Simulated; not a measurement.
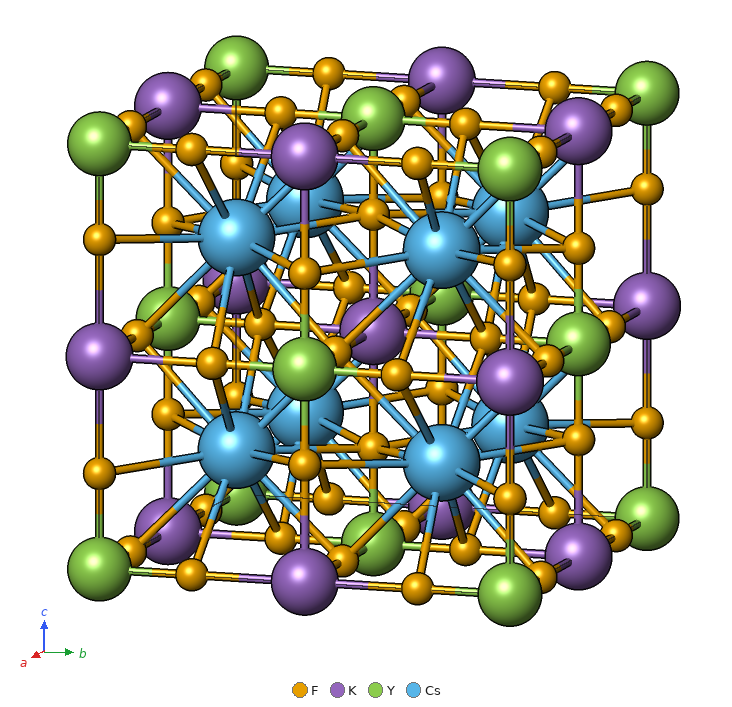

An orthographic ball-and-stick view of the structure, slightly off an axis. The lines enclose the conventional unit cell; boundary atoms appear with their images. Cell: a = 9.49 Å, b = 9.49 Å, c = 9.49 Å, α = 90.00°, β = 90.00°, γ = 90.00°.

The geometry is that of a structure as deposited in the Crystallography Open Database, scaled to 101.3 % of the listed volume, without relaxation. A calculation with the program used it as input.

Summary of the structure:

The material is Cs2KYF6. The structure has Fm-3m (No. 225) symmetry and a face-centred cubic lattice. The structure is of the kind named double perovskite (elpasolite, K₂NaAlF₆ type). The cell comprises 4 formula units: 8 Cs, 4 K, 4 Y, 24 F. F is linked to four Cs, one K and one Y in a distorted octahedral arrangement (about 3.4 Å to Cs, 2.6 Å to K, 2.1 Å to Y). The neighbours of K are six F in an octahedral arrangement at about 2.6 Å. Each Y atom is coordinated by six F in an octahedral arrangement at about 2.1 Å. About every Cs there are twelve F at about 3.4 Å. With all bonds counted the structure is a three-dimensional framework. Leaving out the bonds to Cs and K, what remains is separate YF6 groups.

Method: DFT, PAW plane waves, PBE; E_cut = 420 eV, k-points about 0.23 Å⁻¹ apart, Fermi-Dirac smearing of 0.1 eV, no spin polarisation.

Is the electronic structure metallic or gapped?

An insulator at this level, with a gap of 6.66 eV on the k-mesh.

What charge does Bader's analysis assign to each element?

Cs +0.91 e; K +0.88 e; Y +2.29 e; F -0.83 e.

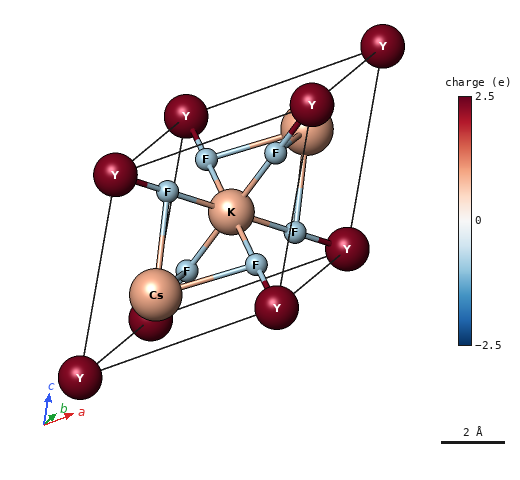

The atoms coloured by those charges. The run's cell of 10 atoms is drawn, so axes and origin can differ from the first picture.

Is the structure relaxed at this level of theory?

No. The largest force is 0.68 eV/Å, on F. The pressure is 2.5 GPa, so the cell would expand.

Cost: the run behind this (10 atoms in its input) took 64 s of wall time on one thread (processor not recorded). The program was a development build.
